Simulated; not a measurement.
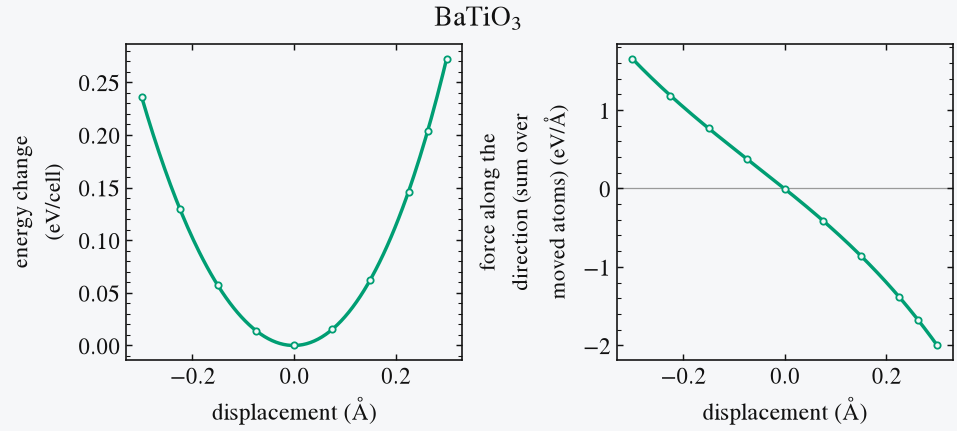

How it was computed, with an electronic-structure code: all atoms of one element of a crystal moved along a line, all else fixed, by plane-wave density functional theory with PAW datasets, free energies less that of the undisturbed cell; scalar-relativistic. Level: PBE+U, no spin polarisation.

wave cutoff 420 eV; k mesh 6×6×6; occupations Gaussian; smearing width 0.05 eV; k shift (0, 0, 0) (mesh steps); start relaxed; moved element Ba; direction (0, 0, 1) (Cartesian unit vector).

Starting cell:
```
CELL_PARAMETERS angstrom
4.00822 0.00000 0.00000
0.00000 2.87328 2.88592
0.00000 -2.87328 2.88592
ATOMIC_POSITIONS crystal
Ba 0.00000 0.00808 0.00808
Ti 0.50000 0.51971 0.51971
O 0.00000 0.49163 0.49163
O 0.50000 0.49381 0.98300
O 0.50000 0.98300 0.49381
```

Caption: Energy change and force along the direction (sum over moved atoms) against displacement for BaTiO₃, space group Amm2 (No. 38).

The energy rises on both sides of the starting structure, which is therefore the lowest of these points. The energy change is 0.2361 eV/cell at displacement −0.3000 Å and 0.2725 eV/cell at 0.3000 Å; the lowest computed point is at displacement 0.0000 Å (0.0000 eV/cell), in a single well. The force along the direction (sum over moved atoms) falls from 1.66 eV/Å at displacement −0.3000 Å to −2.00 eV/Å at 0.3000 Å, and changes sign near −0.001 Å. The harmonic force constant k (E = k x²/2 near the start) is 5.2 eV/Å².

Time and hardware: 10 of the runs behind this (PBE+U single point; inputs of 5 atoms) took 14 to 17 s of wall time each (median 15 s), on one thread of Arm Neoverse V2. Launch command: `dft run input.yaml --threads 1 --pin off --max-ram 2560MiB --backend cpu --events-out ev --progress --plain --runs-dir out`. The hosts were shared, so the times are rough. The program was a development build.
